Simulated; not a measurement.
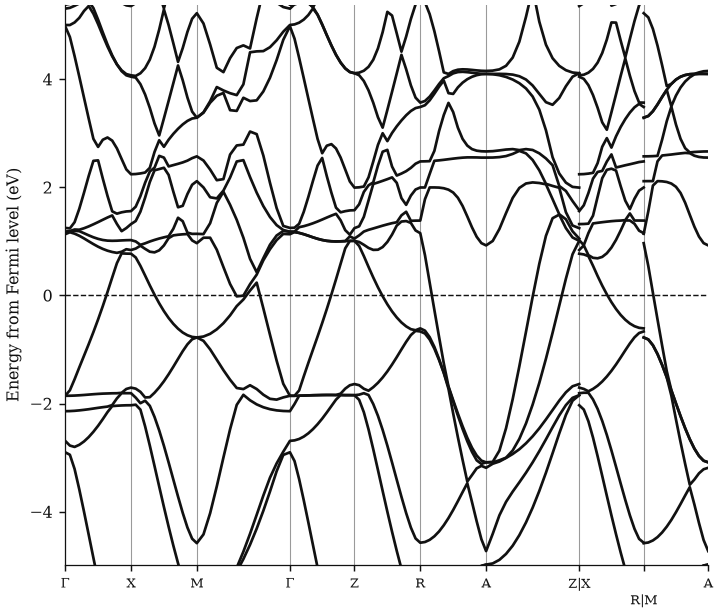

Band structure. Energies are counted from the Fermi level.

Q: Which of these calculations gave it?
A. PtS, space group P4_2/mmc (No. 131), 4 atoms in the cell (a = 3.494 Å, c = 6.116 Å (tetragonal axes)); PBE
B. ScAl$_{3}$, space group P4/mmm, 4 atoms in the cell (a = 4.006 Å, c = 4.088 Å (tetragonal axes)); PBE
C. Ga, space group I4/mmm (No. 139), 1 atom in the primitive cell (a = 2.769 Å, c = 4.622 Å (tetragonal axes)); LDA

A: B. A metal: bands cross the Fermi level along this path. At Γ the nearest levels lie 1.86 eV below and 1.13 eV above the Fermi level. A primitive tetragonal lattice: the path Γ–X–M–Γ–Z–R–A–Z|X–R|M–A runs through the special points of its Brillouin zone.

Method: PBE, built-in PAW, no spin polarisation, no spin-orbit coupling, 6×6×6 k mesh, 420 eV cutoff, Fermi-Dirac smearing of 0.05 eV.

The k mesh is thin for a metal, so its Fermi level is uncertain. The cell is under a strain of −2 % (biaxial). The cell is at 5 GPa in this functional. The cell is a database's computed one. Bands are joined in order of energy, so crossings between the computed points show as kinks or gaps.

Wall time of the runs: LDA band structure, 1.7 s on 2 threads; PBE band structure (2 runs, 4 atoms), 4 to 14 s each on 1 to 2 threads. They ran on various Arm Neoverse and Intel Xeon processors. The times give a sense of scale, and aren't a controlled comparison. The hosts were shared with other jobs. The program was a development build.
